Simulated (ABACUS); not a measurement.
# A series of single points on MoSi2

System: MoSi2 (3 atoms in the cell).
Method: Kohn-Sham DFT of a periodic cell, PBE, PseudoDojo NC SR 0.4.1 PBE standard, no spin polarisation (ABACUS 3.10.1).

The 7 runs differ only in the geometry, by an even scaling of the cell at fixed fractional positions. The structure derives from an entry of the Crystallography Open Database.

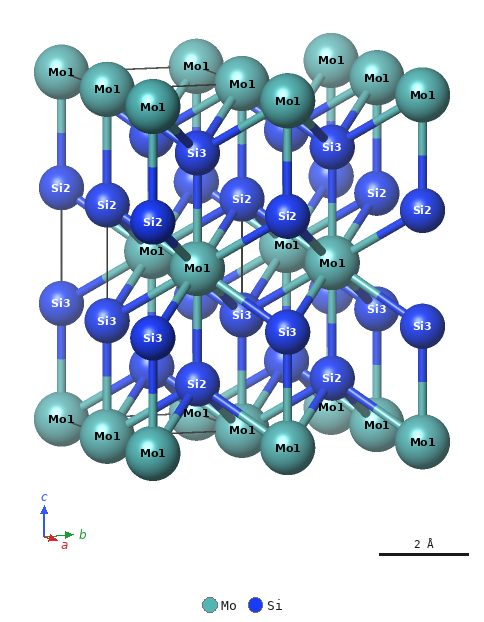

Figure 1. The structure of run 4 (ball-and-stick view of the cell 2 times as large as that of the calculation, set on its symmetry axes, repeated 2 × 2 × 1, seen slightly off an axis; atoms are numbered from 1 in the order of the input).

### Input file of run 4
```
INPUT_PARAMETERS
suffix              Si2Mo
calculation         scf
basis_type          lcao
pseudo_dir          ./
orbital_dir         ./
symmetry            1
dft_functional      pbe
ecutwfc             100
pseudo_rcut         10
nspin               1
nbands              15
ks_solver           genelpa
smearing_method     fd
smearing_sigma      0.00367493
scf_thr             1e-07
scf_nmax            100
mixing_type         broyden
mixing_beta         0.7
cal_force           1
cal_stress          1
out_mul             1
```

### File STRU of run 4
```
ATOMIC_SPECIES
Mo 95.9500 Mo.upf
Si 28.0850 Si.upf

NUMERICAL_ORBITAL
Mo_confined-atom_7au_4s3p3d1f.orb
Si_confined-atom_7au_3s3p2d1f.orb

LATTICE_CONSTANT
1.8897261246

LATTICE_VECTORS
-1.6000000000 1.6000000000 3.9305000000
1.6000000000 -1.6000000000 3.9305000000
1.6000000000 1.6000000000 -3.9305000000

ATOMIC_POSITIONS
Direct

Mo
0.0
1
0.0000000000 0.0000000000 0.0000000000 1 1 1

Si
0.0
2
0.6670000000 0.6670000000 0.0000000000 1 1 1
0.3330000000 0.3330000000 0.0000000000 1 1 1
```

### File KPT of run 4
```
K_POINTS
0
Gamma
12 12 12 0 0 0
```

Command:
```bash
OMP_NUM_THREADS=1 mpirun -np 4 abacus > log
```

Run 5 differs from it as follows:
```diff
--1.6000000000 1.6000000000 3.9305000000
-1.6000000000 -1.6000000000 3.9305000000
-1.6000000000 1.6000000000 -3.9305000000
+-1.6105963353 1.6105963353 3.9565305599
+1.6105963353 -1.6105963353 3.9565305599
+1.6105963353 1.6105963353 -3.9565305599
```

### Results, with one run withheld

```tsv
run	volume per atom (Å³)	free energy per atom, from the lowest run given (meV)	pressure (GPa)
1	12.611	49.37	17.98
2	12.879	24.13	12.26
3	13.148	7.97	7.12
4	13.416	0.00	2.50
5	13.684	?	?
6	13.953	5.22	−5.35
7	14.221	17.02	−8.67
```

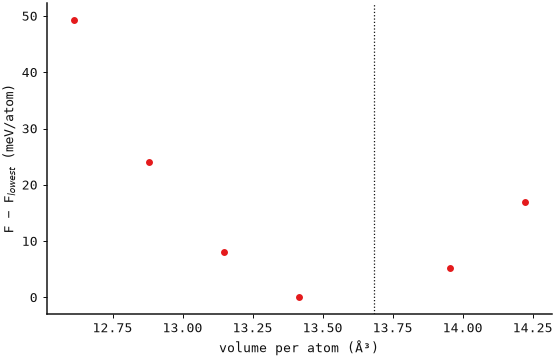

Figure 2. Free energy per atom of the runs given; the dotted line marks run 5.

What should run 5 give?

A cubic polynomial in V^(−2/3) (the Birch–Murnaghan form), fitted to the 6 runs given, misses them by at most 0.02 meV per atom. With x = V^(−2/3) − 0.17768 Å⁻², it reads F = 1.2042 + 2505.5 x + 6.4428e+05 x² + 8.643e+05 x³ (meV per atom). At run 5 it gives −0.68 meV per atom, and the run itself gives −0.69. The slope of the fit gives a pressure −dF/dV of −1.63 GPa there, and the run prints −1.64 GPa. The fit has its minimum at 13.575 Å³ per atom, where V d²F/dV² gives 207 GPa. Cell shape and fractional positions are held, so this is the stiffness under even scaling; the relaxed bulk modulus wasn't computed.

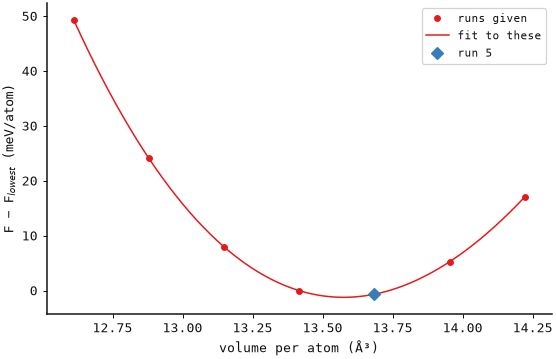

Figure 3. The fit and the withheld run.

### Some lines of the output (run 5)
```
[...]
 E_Fermi        1.0924312686         14.8632899268
 E_Fermi        1.1730153059         15.9596920008
 E_Fermi        1.1539198289         15.6998847079
 E_Fermi        1.1564158168         15.7338443656
 E_Fermi        1.1564321256         15.7340662589
 E_Fermi        1.1564083478         15.7337427444
 E_Fermi        1.1564089685         15.7337511899
 E_Fermi        1.1564075965         15.7337325235
 E_KS(sigma->0) -157.5858344676      -2144.0652728438
 E_Fermi        1.1564076598         15.7337333846
 final etot is -2144.066442 eV
 EFERMI = 15.733733385 eV
 TOTAL-PRESSURE: -16.356850 KBAR
 !FINAL_ETOT_IS -2144.0664420431253347 eV
```

Notes: Points of doubt noted for this run: home made orbitals.

Wall-clock times with 3 atoms in the input: PBE equation of state (6 runs), 28 to 32 s each; PBE single point, 34 s. They ran on 4 MPI ranks of AMD EPYC 7B13 (Zen 3). This isn't a like-for-like benchmark. The hosts were shared, so the times are rough.
